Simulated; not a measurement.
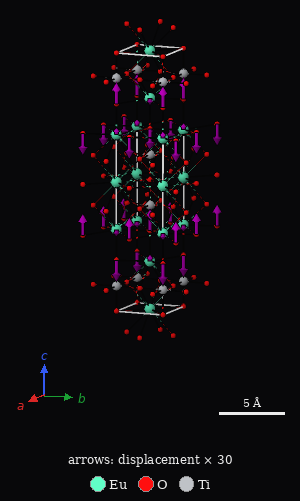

This is a relaxation of crystalline Eu3Ti2O7 (set up in I4/mmm) (coarse preliminary run). The starting structure is drawn; purple arrows show the displacements (the part carried along by the change of the cell is left out), 30 times their true length.

The picture is a ball-and-stick view of the conventional cell (2 times the calculation's cell), seen slightly off an axis. Lengths and directions refer to the drawn axes.

The calculation used an electronic-structure code, DFT PBE+U, scalar-relativistic, plane waves, PAW.

The input:
```yaml
crystal:
  lattice:
    - [-1.96961074, 1.96961074, 10.17103315]
    - [1.96961074, -1.96961074, 10.17103315]
    - [1.96961074, 1.96961074, -10.17103315]
  atoms:
    - { symbol: Eu, position: [0.315704, 0.315704, 0.0], spin: 7.35 }
    - { symbol: Eu, position: [0.684296, 0.684296, 0.0], spin: 7.35 }
    - { symbol: Eu, position: [0.5, 0.5, 0.0], spin: 7.52 }
    - { symbol: O, position: [0.596485, 0.096485, 0.5] }
    - { symbol: O, position: [0.403515, 0.903515, 0.5] }
    - { symbol: O, position: [0.096485, 0.596485, 0.5] }
    - { symbol: O, position: [0.903515, 0.403515, 0.5] }
    - { symbol: O, position: [0.197219, 0.197219, 0.0] }
    - { symbol: O, position: [0.802781, 0.802781, 0.0] }
    - { symbol: O, position: [0.0, 0.0, 0.0] }
    - { symbol: Ti, position: [0.097862, 0.097862, 0.0] }
    - { symbol: Ti, position: [0.902138, 0.902138, 0.0] }
basis:
  ecutwfc: 420
kpoints:
  mp_grid: { grid: [8, 8, 8] }
hamiltonian:
  xc: pbe
  hubbard:
    sites:
      - { species: Eu, l: f, u_eff: 6.0 }
      - { species: Ti, l: d, u_eff: 4.0 }
scf:
  occupations: { method: gaussian, width: 0.1 }
output:
  forces: true
  stress: true
  eigenvalues: true
  populations: true
  hubbard: { sites: [{ species: Eu, l: f }] }
magnetization:
  spin_polarized: true
relax:
  adjacent_minimum: "off"
  f_tol: 0.05
  max_steps: 80
  cell: { stress_tol: 0.5 }
```

Launched with:
```bash
dft run input.yaml --threads 8 --pin off --max-ram 14336MiB --backend cpu --events-out ev --progress --plain --runs-dir out
```

### Which element moves most?

Oxygen: up to 0.060 Å, against 0.020 Å for europium.

### Describe the change and its energy.

The largest moves relative to the cell, 0.060 Å, are those of O8 and O9. O9 goes along +c. By element the largest moves are O 0.060 Å, Eu 0.020 Å, Ti 0.003 Å. Cell: a = b 3.939 → 3.942 Å (+0.1 %), c 20.342 → 20.480 Å (+0.7 %). Volume +0.8 %. Among the contacts that change: Eu1–O8 2.410 → 2.467 Å, O8–Ti11 2.021 → 1.972 Å, Eu1–O5 2.659 → 2.680 Å, Eu1–Ti12 3.294 → 3.311 Å. Bond angles that change, for instance: Eu2–O8–Eu2 169.2° → 172.4°. The space group stays I4/mmm (No. 139). The energy falls by 62.9 meV per cell of the calculation in 3 accepted moves (5 points after the start). Largest force component: 0.89 eV/Å at the start, 0.038 eV/Å at the end. The pressure goes from 0.65 to 0.10 GPa. The line search rejected the trial step at point 1 of the run, counted from 0. At 1 point the geometry stayed and the basis and grid were re-selected for the new cell (energy shift of 5.3 meV per cell of the calculation at most each time).

Cost: the PBE+U cell relaxation behind this (12 atoms in its input) took 2.5 min (wall time) on 8 threads of Arm Neoverse V2, with a peak memory of 2 GiB. The host was shared, so the time is rough. The program was a development build.
